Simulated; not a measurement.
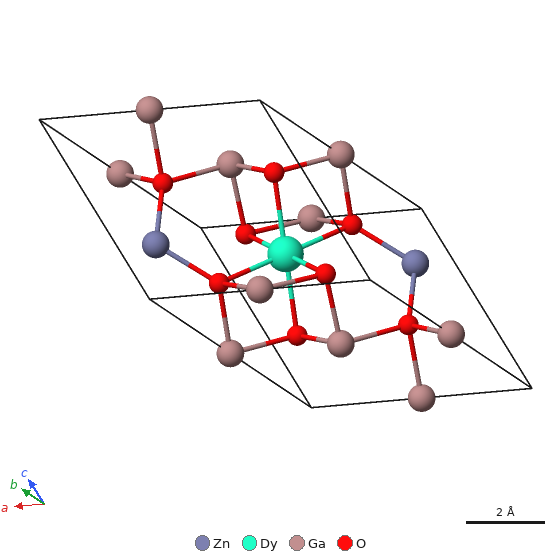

We look at a ball-and-stick model of the crystal from a general direction. One supercell is framed, with atoms on its boundary repeated. The host is ZnGa2O4, in a cell of 14 sites, and the cell is neutral.

Question: What imperfection does the supercell contain?

Answer: Dysprosium on a gallium site (a substitutional impurity). It is bonded to six O in a distorted octahedral arrangement at about 2.2 Å.

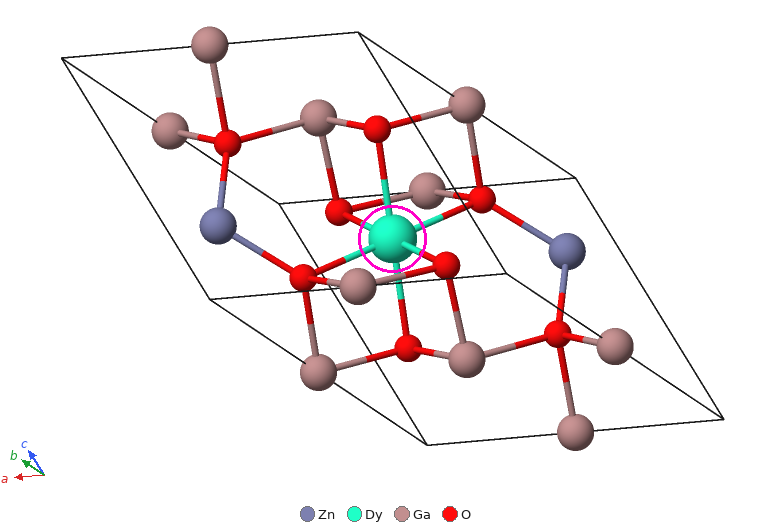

The same cell with a ring at the defect's site.

The atoms were relaxed in the host's cell with DFT PBEsol+U, scalar-relativistic, plane waves, PAW.

Run time: a run of the PBEsol+U relaxation behind this (14 atoms in its input) took 8.1 s of wall time on 8 threads of Arm Neoverse V1, with a peak memory of 0.78 GiB. The machine was shared, and the program was a development build.
